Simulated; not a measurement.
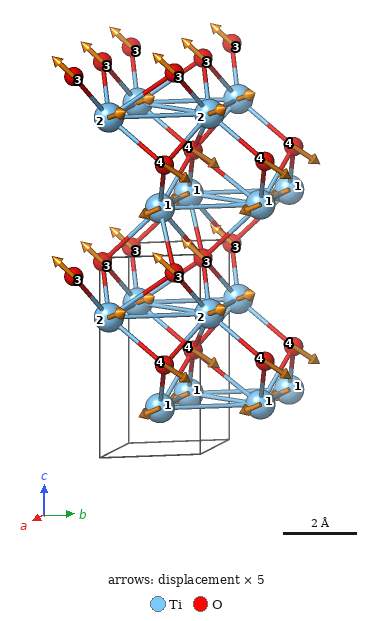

A relaxation of solid TiO (set up in P1). The starting structure is drawn; orange arrows show the displacements (the part carried along by the change of the cell is left out), 5 times their true length.

Style: ball-and-stick. Shown: the cell of the calculation, repeated 2 × 2 × 2 with one cell outlined, slightly off an axis.

Case: cure: more steps.

These are results of an electronic-structure code, DFT PBEsol, scalar-relativistic, plane waves, PAW, not measurements.

Input file:
```yaml
crystal:
  lattice:
    - [2.8516080131, 0.0, 0.0]
    - [-1.4258040066, 2.469564981, 0.0]
    - [0.0, 0.0, 5.567503]
  atoms:
    - { symbol: Ti, position: [0.3513609107, 0.6974201945, 0.2623449078] }
    - { symbol: Ti, position: [0.5864356228, 0.257773511, 0.7413264089] }
    - { symbol: O, position: [-0.0080750877, 0.0243527728, -0.0198194323] }
    - { symbol: O, position: [-0.0170790925, -0.0765522673, 0.520432862] }
basis:
  ecutwfc: 420
kpoints:
  mp_grid: { grid: [12, 12, 4] }
hamiltonian:
  xc: pbesol
scf:
  occupations: { method: gaussian, width: 0.1 }
output:
  forces: true
  stress: true
  eigenvalues: true
relax:
  adjacent_minimum: "off"
  f_tol: 0.005
  max_steps: 100
  cell: { stress_tol: 0.05 }
```

Run as
```bash
dft run input.yaml --threads 1 --pin off --max-ram 2560MiB --backend cpu --events-out ev --progress --plain --runs-dir out
```

### What happened in the run?

O4 moves most relative to the cell: 0.19 Å along [0 3 −1]. By element the largest moves are O 0.19 Å, Ti 0.16 Å. The drawn cell changes as follows: a = b 2.852 → 2.819 Å (−1.1 %), c 5.568 → 5.456 Å (−2.0 %); the volume changes by −4.2 %. Among the contacts that change: Ti1–Ti2 3.465 → 3.176 Å, Ti1–O4 2.392 → 2.123 Å, Ti2–O4 1.935 → 2.123 Å, Ti1–O3 2.312 → 2.123 Å. Bond angles that change, for instance: Ti1–O4–Ti2 169.4° → 180.0°, Ti1–O4–Ti2 169.9° → 180.0°, Ti1–O4–Ti2 88.2° → 96.8°. The space group (tolerance 0.01 Å) goes from P1 (No. 1) to P6_3/mmc (No. 194). After 5 accepted moves (7 points after the start) the energy has fallen by 152 meV per atom. Largest force component: 1.6 eV/Å at the start, 0.00019 eV/Å at the end. Pressure: −1.96 GPa at the start and −0.01 GPa at the end. At 2 points the geometry stayed and the basis and grid were re-selected for the new cell (energy shift of 1.3 meV per atom at most each time).

Run time: the PBEsol cell relaxation behind this (4 atoms in its input) took 4.3 min on one thread of Intel Xeon Platinum 8259CL (Skylake/Cascade Lake), with a peak memory of 0.64 GiB. The host was shared, and the program was a development build.
